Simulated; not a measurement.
Geometry relaxation, with input and output: Pt

System: Pt (1 atom in the cell).
Method: DFT PBEsol, scalar-relativistic, plane waves, PAW, no spin polarisation.

The structure was made by swapping elements on the sites of another compound; it need not be a known phase. It belongs to a series of runs on one base structure; here: Au -> Pt on all its sites, cell and atoms relaxed.

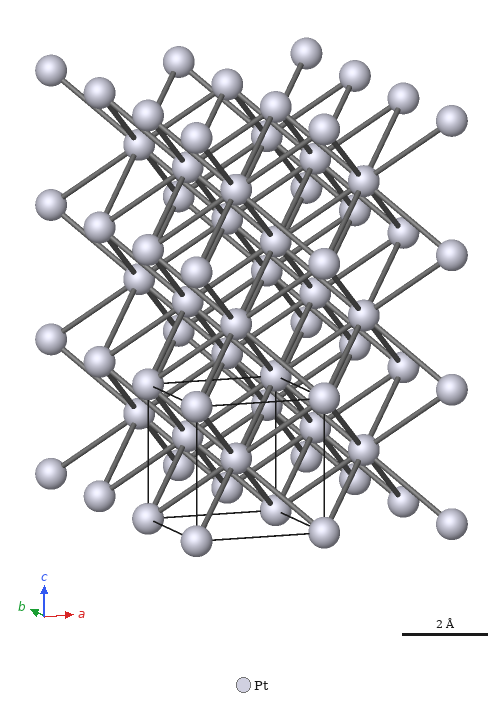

**Figure 1.** The structure as given in the input (ball-and-stick view of the cell 2 times as large as that of the calculation, set on its symmetry axes, repeated 2 × 3 × 3, seen slightly off an axis). An atom can appear more than once, as a periodic image. Near neighbours in the periodic cell (some may lie outside the picture): Pt has 8 Pt at 2.81 Å.

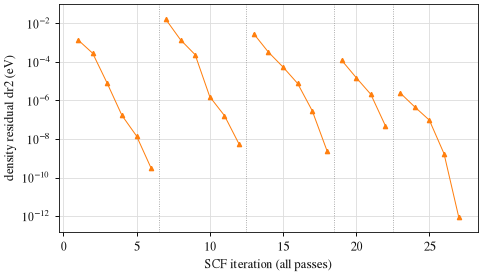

**Figure 2.** Convergence of the self-consistent field: density residual dr2 against the SCF iteration. The dotted lines part the SCF passes of the relaxation: geometry steps, rejected trials and re-solves on a re-selected basis. The 5 passes take 4 to 6 iterations each, 27 in all.

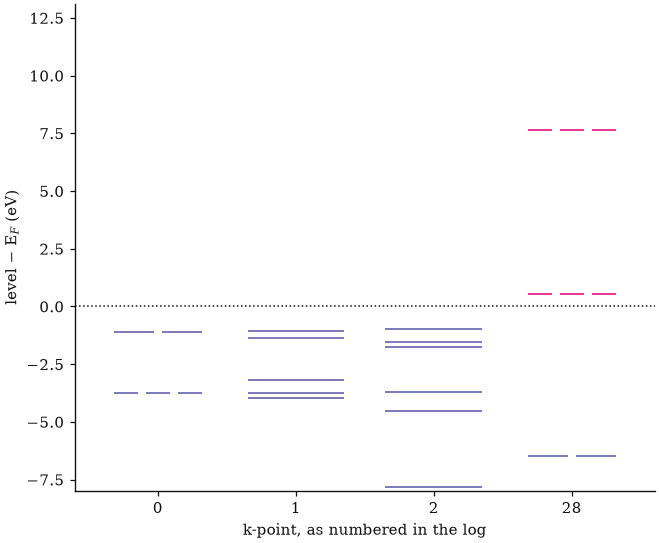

**Figure 3.** Kohn–Sham levels near the Fermi level (dotted) at the few k-points that the log prints; levels within 0.02 eV of each other stand side by side. The system is metallic on the full mesh.

The input that produced these results follows, with the program's output.

### Input file
```yaml
crystal:
  lattice:
    - [-1.6210733939, 1.6210733939, 1.6210733939]
    - [1.6210733939, -1.6210733939, 1.6210733939]
    - [1.6210733939, 1.6210733939, -1.6210733939]
  atoms:
    - { symbol: Pt, position: [0.0, 0.0, 0.0] }
basis:
  ecutwfc: 420
kpoints:
  mp_grid: { grid: [8, 8, 8] }
hamiltonian:
  xc: pbesol
scf:
  occupations: { method: gaussian, width: 0.1 }
output:
  forces: true
  stress: true
  eigenvalues: true
relax:
  adjacent_minimum: "off"
  f_tol: 0.05
  max_steps: 60
  cell: { stress_tol: 0.5 }
```

Launch command:
```bash
dft run input.yaml --threads 1 --pin off --max-ram 2560MiB --backend cpu --events-out ev --progress --plain --runs-dir out
```

### What the program printed
```
Engine: dft, x86_64-unknown-linux-gnu
Pseudopotentials: kind: paw
Pseudopotential: Pt, paw, valence charge 18, recommended cutoff 420 eV (normal), Pt.paw
Functional definition: PBEsol
  exchange = pbesol_x
  correlation = pbesol_c
Crystal: 1 atoms, lattice volume = 17.040 Å³
Basis set: ecut = 420 eV, 321 PW (Γ), exchange–correlation on 40×40×40 points (8 copies of the dense FFT grid, shifted against one another)
Bands: 13, of which v1, the nominal top of the filled ones, is band 9 counted from 1 (8 counted from 0)
Symmetry: 48 space group operations
Space group: Im-3m (ITA 229), of the structure as read, at distance tolerance 2.6e-5 Å
k-points: 29 of 512
Non-local potential: Pt, projectors of the file, l = 0: 3, l = 1: 2, l = 2: 2, l = 3: 1
PAW form: soft (Blöchl's): semilocal exchange-correlation on the pseudo side does not see the compensation charge
PAW frozen core: Pt, regenerated for the run's functional, and the local potential with it (the file was generated under x = pbe(κ = 0.804, μ = 0.2195149727645171), c = pbe(β = 0.06672455060314922))
PAW one-centre angular grid: Pt, 590 points (default); XC on 64 Gauss nodes
Initial density: superposition of atomic densities (neutral atoms: chi_scale 0, normalization atom), corrected by the library's trained network
Initial wavefunctions: pseudopotential atomic-orbital guess
Functional: x = pbesol(κ = 0.804, μ = 0.12345679012345678), c = pbesol(β = 0.046)
SCF iter   1: F=—  HF=-12383.506283 eV  |F-HF|=—  |Δ(HF+E_count)|=         —  Δρ=3.95e-3  dr2=1.40e-3  ethr=1.77e-3  ⟨swp⟩=4.9  Hψ=2028  notcnv=0
preconditioner: auto → Kerker (q_TF=auto, 2.753 Å⁻¹)  [metal: Δε(μ)=0.025 eV  Ē_g=12.668 eV  σ=0.100 eV  W_gap=0.14  n_scr=12 (ndim 8)  ℏωp=28.4 eV  f_vac=0.000  D(μ)=3.20/eV (n_scr^D=54)]
SCF iter   2: F=—  HF=-12383.506209 eV  |F-HF|=—  |Δ(HF+E_count)|=   7.42e-5  Δρ=2.02e-3  dr2=2.84e-4  ethr=7.79e-6  ⟨swp⟩=1.8  Hψ=695  notcnv=0
SCF iter   3: F=—  HF=-12383.506229 eV  |F-HF|=—  |Δ(HF+E_count)|=   2.05e-5  Δρ=3.89e-4  dr2=7.63e-6  ethr=1.58e-6  ⟨swp⟩=2.1  Hψ=493  notcnv=0
SCF iter   4: F=—  HF=-12383.506240 eV  |F-HF|=—  |Δ(HF+E_count)|=   1.08e-5  Δρ=4.59e-5  dr2=1.68e-7  ethr=4.24e-8  ⟨swp⟩=2.2  Hψ=505  notcnv=0
iter 5 did not close the SCF: its close was put off for the readings that it lacked (scf_convergence_deferred on its scf_iter line)
SCF iter   5: F=-12383.506240 eV  HF=-12383.506240 eV  |F-HF|=7.04e-9  |Δ(HF+E_count)|=   6.66e-8  Δρ=1.07e-5  dr2=1.42e-8  ethr=9.33e-10  ⟨swp⟩=2.3  Hψ=646  notcnv=0
SCF iter   6: F=-12383.506240 eV  HF=-12383.506240 eV  |F-HF|=1.82e-12  |Δ(HF+E_count)|=   2.22e-9  Δρ=1.87e-6  dr2=2.97e-10  ethr=7.88e-11  ⟨swp⟩=2.2  Hψ=1159  notcnv=0
SCF 1 converged in 6 iterations: F = -12383.506240 eV  dr2 = 2.97e-10
  greatest PAW one-centre occupation: 1.000 electrons in one spin orbital (limit 2), on the Pt atom at site 0 (counted from 0), in its partial waves of l = 0
relax step   1: F+E_penalty+E_count = -12383.50624012 eV  Δ(F+E_penalty+E_count) = +0.000e0 eV  max|allowed force component| = 0.000e0 eV/Å  Δτ_max = 0.0000 Å  P = -21.892 GPa  Ω = 17.040 Å³  (6 SCF iters, dr2 threshold 1.00e-7 eV, accepted)
Crystal: 1 atoms, lattice volume = 14.667 Å³
Initial density: handed on by an earlier stage of this run
Initial wavefunctions: those handed on with the density
iter 1 solved again at ethr=9.05e-5 eV; its pass at ethr=3.10e-3 eV (dr2=1.63e-2 eV) is discarded
SCF iter   1: F=—  HF=-12383.622771 eV  |F-HF|=—  |Δ(HF+E_count)|=         —  Δρ=1.27e-2  dr2=1.61e-2  ethr=9.05e-5  ⟨swp⟩=1.0  Hψ=2593  notcnv=0
preconditioner: auto → none  [metal: Δε(μ)=0.030 eV  Ē_g=14.192 eV  σ=0.100 eV  W_gap=0.17  n_scr=0 (ndim 8)  ℏωp=30.7 eV  f_vac=0.000  D(μ)=2.93/eV (n_scr^D=54)]
SCF iter   2: F=—  HF=-12383.618575 eV  |F-HF|=—  |Δ(HF+E_count)|=   4.20e-3  Δρ=5.39e-3  dr2=1.42e-3  ethr=8.93e-5  ⟨swp⟩=2.1  Hψ=521  notcnv=0
SCF iter   3: F=—  HF=-12383.618378 eV  |F-HF|=—  |Δ(HF+E_count)|=   1.97e-4  Δρ=2.18e-3  dr2=2.38e-4  ethr=7.91e-6  ⟨swp⟩=2.1  Hψ=637  notcnv=0
SCF iter   4: F=—  HF=-12383.618372 eV  |F-HF|=—  |Δ(HF+E_count)|=   5.48e-6  Δρ=1.50e-4  dr2=1.56e-6  ethr=1.32e-6  ⟨swp⟩=1.3  Hψ=415  notcnv=0
SCF iter   5: F=—  HF=-12383.618375 eV  |F-HF|=—  |Δ(HF+E_count)|=   2.54e-6  Δρ=3.62e-5  dr2=1.65e-7  ethr=5.56e-10  ⟨swp⟩=5.9  Hψ=1811  notcnv=0
SCF iter   6: F=-12383.618375 eV  HF=-12383.618375 eV  |F-HF|=3.99e-9  |Δ(HF+E_count)|=   5.07e-8  Δρ=6.85e-6  dr2=5.45e-9  ethr=5.56e-10  ⟨swp⟩=4.0  Hψ=1144  notcnv=0
SCF 2 converged in 6 iterations: F = -12383.618375 eV  dr2 = 5.45e-9
relax step   2: F+E_penalty+E_count = -12383.61837488 eV  Δ(F+E_penalty+E_count) = -1.121e-1 eV  max|allowed force component| = 0.000e0 eV/Å  Δτ_max = 0.0000 Å  P = +12.149 GPa  Ω = 14.667 Å³  energy of the carried Pulay correction = +7.627e-4 eV  (6 SCF iters, dr2 threshold 1.00e-7 eV, accepted)
Crystal: 1 atoms, lattice volume = 15.434 Å³
iter 1 solved again at ethr=1.56e-5 eV; its pass at ethr=3.10e-3 eV (dr2=2.81e-3 eV) is discarded
SCF iter   1: F=—  HF=-12383.640043 eV  |F-HF|=—  |Δ(HF+E_count)|=         —  Δρ=5.10e-3  dr2=2.94e-3  ethr=1.56e-5  ⟨swp⟩=1.0  Hψ=2574  notcnv=0
preconditioner: auto → none  [metal: Δε(μ)=0.020 eV  Ē_g=13.729 eV  σ=0.100 eV  W_gap=0.11  n_scr=0 (ndim 8)  ℏωp=29.9 eV  f_vac=0.000  D(μ)=3.17/eV (n_scr^D=54)]
SCF iter   2: F=—  HF=-12383.639368 eV  |F-HF|=—  |Δ(HF+E_count)|=   6.75e-4  Δρ=2.25e-3  dr2=3.27e-4  ethr=1.56e-5  ⟨swp⟩=2.0  Hψ=508  notcnv=0
SCF iter   3: F=—  HF=-12383.639301 eV  |F-HF|=—  |Δ(HF+E_count)|=   6.72e-5  Δρ=9.63e-4  dr2=5.50e-5  ethr=1.82e-6  ⟨swp⟩=2.5  Hψ=605  notcnv=0
SCF iter   4: F=—  HF=-12383.639295 eV  |F-HF|=—  |Δ(HF+E_count)|=   5.90e-6  Δρ=3.74e-4  dr2=7.68e-6  ethr=3.05e-7  ⟨swp⟩=1.0  Hψ=377  notcnv=0
SCF iter   5: F=—  HF=-12383.639295 eV  |F-HF|=—  |Δ(HF+E_count)|=   1.76e-7  Δρ=7.27e-5  dr2=2.91e-7  ethr=4.26e-8  ⟨swp⟩=1.1  Hψ=384  notcnv=0
SCF iter   6: F=-12383.639295 eV  HF=-12383.639295 eV  |F-HF|=1.80e-10  |Δ(HF+E_count)|=   2.19e-8  Δρ=6.75e-6  dr2=2.53e-9  ethr=5.56e-10  ⟨swp⟩=4.0  Hψ=1164  notcnv=0
SCF 3 converged in 6 iterations: F = -12383.639295 eV  dr2 = 2.53e-9
relax step   3: F+E_penalty+E_count = -12383.63929480 eV  Δ(F+E_penalty+E_count) = -2.092e-2 eV  max|allowed force component| = 0.000e0 eV/Å  Δτ_max = 0.0000 Å  P = -2.472 GPa  Ω = 15.434 Å³  energy of the carried Pulay correction = +5.039e-4 eV  (6 SCF iters, dr2 threshold 1.00e-7 eV, accepted)
Crystal: 1 atoms, lattice volume = 15.287 Å³
iter 1 solved again at ethr=6.13e-7 eV; its pass at ethr=3.10e-3 eV (dr2=1.10e-4 eV) is discarded
SCF iter   1: F=—  HF=-12383.640537 eV  |F-HF|=—  |Δ(HF+E_count)|=         —  Δρ=1.03e-3  dr2=1.25e-4  ethr=6.13e-7  ⟨swp⟩=2.1  Hψ=2466  notcnv=0
preconditioner: auto → none  [metal: Δε(μ)=0.014 eV  Ē_g=13.818 eV  σ=0.100 eV  W_gap=0.08  n_scr=0 (ndim 8)  ℏωp=30.0 eV  f_vac=0.000  D(μ)=3.20/eV (n_scr^D=54)]
SCF iter   2: F=—  HF=-12383.640513 eV  |F-HF|=—  |Δ(HF+E_count)|=   2.46e-5  Δρ=4.53e-4  dr2=1.54e-5  ethr=6.13e-7  ⟨swp⟩=2.0  Hψ=522  notcnv=0
SCF iter   3: F=—  HF=-12383.640501 eV  |F-HF|=—  |Δ(HF+E_count)|=   1.17e-5  Δρ=1.96e-4  dr2=2.09e-6  ethr=8.53e-8  ⟨swp⟩=2.3  Hψ=551  notcnv=0
SCF iter   4: F=-12383.640501 eV  HF=-12383.640501 eV  |F-HF|=8.21e-9  |Δ(HF+E_count)|=   1.44e-7  Δρ=3.24e-5  dr2=4.79e-8  ethr=5.56e-10  ⟨swp⟩=3.0  Hψ=1393  notcnv=0
SCF 4 converged in 4 iterations: F = -12383.640501 eV  dr2 = 4.79e-8
relax step   4: F+E_penalty+E_count = -12383.64050088 eV  Δ(F+E_penalty+E_count) = -1.206e-3 eV  max|allowed force component| = 0.000e0 eV/Å  Δτ_max = 0.0000 Å  P = -0.021 GPa  Ω = 15.287 Å³  energy of the carried Pulay correction = +5.527e-4 eV  (4 SCF iters, dr2 threshold 1.00e-7 eV, accepted)
Initial wavefunctions: pseudopotential atomic-orbital guess (no wavefunctions were taken with the density)
iter 1 solved again at ethr=3.75e-8 eV; its pass at ethr=3.10e-3 eV (dr2=6.76e-6 eV) is discarded
SCF iter   1: F=—  HF=-12383.639772 eV  |F-HF|=—  |Δ(HF+E_count)|=         —  Δρ=3.13e-4  dr2=2.49e-6  ethr=3.75e-8  ⟨swp⟩=2.9  Hψ=2981  notcnv=0
preconditioner: auto → none  [metal: Δε(μ)=0.015 eV  Ē_g=13.821 eV  σ=0.100 eV  W_gap=0.08  n_scr=0 (ndim 8)  ℏωp=30.0 eV  f_vac=0.000  D(μ)=3.20/eV (n_scr^D=54)]
SCF iter   2: F=—  HF=-12383.639772 eV  |F-HF|=—  |Δ(HF+E_count)|=   5.90e-7  Δρ=1.43e-4  dr2=4.65e-7  ethr=1.38e-8  ⟨swp⟩=2.0  Hψ=638  notcnv=0
SCF iter   3: F=—  HF=-12383.639776 eV  |F-HF|=—  |Δ(HF+E_count)|=   3.90e-6  Δρ=2.81e-5  dr2=9.51e-8  ethr=2.58e-9  ⟨swp⟩=2.2  Hψ=635  notcnv=0
SCF iter   4: F=—  HF=-12383.639776 eV  |F-HF|=—  |Δ(HF+E_count)|=   2.11e-8  Δρ=8.62e-6  dr2=1.74e-9  ethr=5.28e-10  ⟨swp⟩=2.1  Hψ=524  notcnv=0
SCF iter   5: F=-12383.639776 eV  HF=-12383.639776 eV  |F-HF|=7.28e-12  |Δ(HF+E_count)|=   2.24e-9  Δρ=1.49e-7  dr2=9.22e-13  ethr=5.56e-12  ⟨swp⟩=3.7  Hψ=1049  notcnv=0
SCF 5 converged in 5 iterations: F = -12383.639776 eV  dr2 = 9.22e-13
relax step   5: F+E_penalty+E_count = -12383.63977571 eV  Δ(F+E_penalty+E_count) = +7.252e-4 eV  max|allowed force component| = 0.000e0 eV/Å  Δτ_max = 0.0000 Å  P = +0.006 GPa  Ω = 15.287 Å³  stress off target by 5.60e-3 GPa  SCF on the basis re-selected at this cell (its energy is not comparable with the rows above)  (5 SCF iters)
basis re-selected at this cell: Δ(F+E_penalty+E_count) = +7.252e-4 eV, ΔP = +0.026 GPa vs the last step (what re-selecting the basis moved, of the pressure what is left beyond the Pulay correction that the steps carried, after the strain that the cell walked since its last selection, with what the two solves' SCF thresholds leave and, on support functions, any second-order correction that the steps lacked; it is no measure of the basis error at this ecutwfc). This SCF's stress stands 5.60e-3 GPa from its target on what of the cell is left free (relax.cell.stress_tol is 5.00e-1 GPa) and its largest allowed force component is 0.00e0 eV/Å (relax.f_tol is 5.00e-2 eV/Å): within both
SCF converged after 5 iterations
Free energy (F): -12383.639776 eV
Harris-Foulkes:  -12383.639776 eV  (|F-HF|=7.28e-12)
Internal energy: -12383.623785 eV  (E = F + TS)
E sigma→0 (E₀):  -12383.631781 eV
Entropy (-TS):   -0.015990 eV (-15.990 meV/atom)
Fermi energy:    22.652701 eV
--- Per-component energies (eV) ---
  E_band       = -137.024753
  E_kinetic    = 638.290003
  E_local      = -1482.535893  (includes V_loc(G=0)·N_el)
  E_nonlocal   = 203.363625
  E_hartree    = 548.719212
  E_xc         = -260.286855
  E_vxc        = -302.336242  (∫ρ·V_xc dr)
  E_paw        = -9316.513581  (= ΣΔE_a)
  E_vpaw       = -291.244861  (= ΣTr[D̂ρ^β])
  E_aug_tail   = 0.000174  (compensation charges beyond the density's cutoff)
  E_ewald      = -2714.947452
  E_core_change = 0.286981  (= ΣΔE_core)
  E_smearing   = -0.015990  (= −TS)
  E_closure    = 0.000000  (closes the sum)
  Σ components = -12383.639776   (vs F -12383.639776, Δ=0.00e0)
--- Forces (eV/Å), atoms counted from 1 ---
  atom   1  Pt    -0.00000000    -0.00000000    -0.00000000
  max |Σ_I F_I| component: 3.29e-32 eV/Å
--- Stress (GPa, compression-positive) ---
        0.005598      -0.000000       0.000000
       -0.000000       0.005598      -0.000000
       -0.000000      -0.000000       0.005598
  P = ⅓ Tr σ = 0.0056 GPa (0.056 kbar)
--- Band table (eV; the first three rows and the last of 29) ---
  k-point 0: bands = ["-75.6098", "-29.5702", "-29.5702", "-29.5702", "12.6710", "18.9231", "18.9231", "18.9231", "21.5618", "21.5618", "39.5882", "39.5882", "39.5882"]
  k-point 1: bands = ["-75.6047", "-29.6399", "-29.5945", "-29.5698", "13.3130", "18.6719", "18.9088", "19.4529", "21.2775", "21.5827", "39.7771", "39.9399", "40.5370"]
  k-point 2: bands = ["-75.5924", "-29.8057", "-29.6527", "-29.5688", "14.8398", "18.1133", "18.9504", "20.9085", "21.1044", "21.6741", "37.3412", "38.6303", "43.0623"]
  k-point 28: bands = ["-75.5472", "-29.9165", "-29.9165", "-29.9165", "16.1656", "16.1656", "23.1795", "23.1795", "23.1795", "30.2773", "30.2773", "30.2773", "35.8134"]
--- Relaxed structure (4 steps of the walk, 4 accepted, 1 SCFs on fresh bases) ---
  F+E_penalty+E_count = -12383.63977571 eV   max|allowed force component| = 0.000e0 eV/Å   (the final SCF, on the basis selected at the relaxed cell)
  cell:  # Å, volume = 15.2868 Å³
    - [-1.5634547132568042, 1.5634547132568042, 1.5634547132568042]
    - [1.5634547132568042, -1.5634547132568042, 1.5634547132568042]
    - [1.5634547132568042, 1.5634547132568042, -1.5634547132568042]
  atoms:
    - { symbol: Pt, position: [0.0, 0.0, 0.0] }
```

### Trajectory as extended XYZ (Å, eV, eV/Å), 5 frames, from step=1 to step=5
```
1
Lattice="-1.6211 1.6211 1.6211 1.6211 -1.6211 1.6211 1.6211 1.6211 -1.6211" Properties=species:S:1:pos:R:3:forces:R:3 step=1 energy=-12383.50624 pressure_GPa=-21.89
Pt    0.0000    0.0000    0.0000    0.0000   0.0000   0.0000
1
Lattice="-1.5420 1.5420 1.5420 1.5420 -1.5420 1.5420 1.5420 1.5420 -1.5420" Properties=species:S:1:pos:R:3:forces:R:3 step=2 energy=-12383.61838 pressure_GPa=12.15
Pt    0.0000    0.0000    0.0000    0.0000   0.0000   0.0000
1
Lattice="-1.5685 1.5685 1.5685 1.5685 -1.5685 1.5685 1.5685 1.5685 -1.5685" Properties=species:S:1:pos:R:3:forces:R:3 step=3 energy=-12383.63930 pressure_GPa=-2.47
Pt    0.0000    0.0000    0.0000    0.0000   0.0000   0.0000
1
Lattice="-1.5635 1.5635 1.5635 1.5635 -1.5635 1.5635 1.5635 1.5635 -1.5635" Properties=species:S:1:pos:R:3:forces:R:3 step=4 energy=-12383.64050 pressure_GPa=-0.02
Pt    0.0000    0.0000    0.0000    0.0000   0.0000   0.0000
1
Lattice="-1.5635 1.5635 1.5635 1.5635 -1.5635 1.5635 1.5635 1.5635 -1.5635" Properties=species:S:1:pos:R:3:forces:R:3 step=5 energy=-12383.63978 pressure_GPa=0.01
Pt    0.0000    0.0000    0.0000    0.0000   0.0000   0.0000
```

### Results in brief

| quantity | value |
| --- | --- |
| outcome | converged |
| space group (tolerance 0.01 Å) | Im-3m (229) |
| electrons treated | 18 |
| free energy | −12383.6398 eV |
| Fermi energy | 22.653 eV |
| gap on the k-point mesh | none (metallic) |
| pressure | 0.01 GPa |
| final volume | 15.29 Å³ |
| largest force (length of the vector) at the end | under 0.001 eV/Å |
| final cell | a = 2.708 Å, b = 2.708 Å, c = 2.708 Å, α = 109.47°, β = 109.47°, γ = 109.47° |
| hardware | 1 thread of Oxide Virtual Turin-like (Zen 5), 32 GiB of memory available, shared host |
| wall time | 4 s |
| peak memory | 0.32 GiB |

### Remarks

Spin–orbit coupling is left out, which matters for Pt.
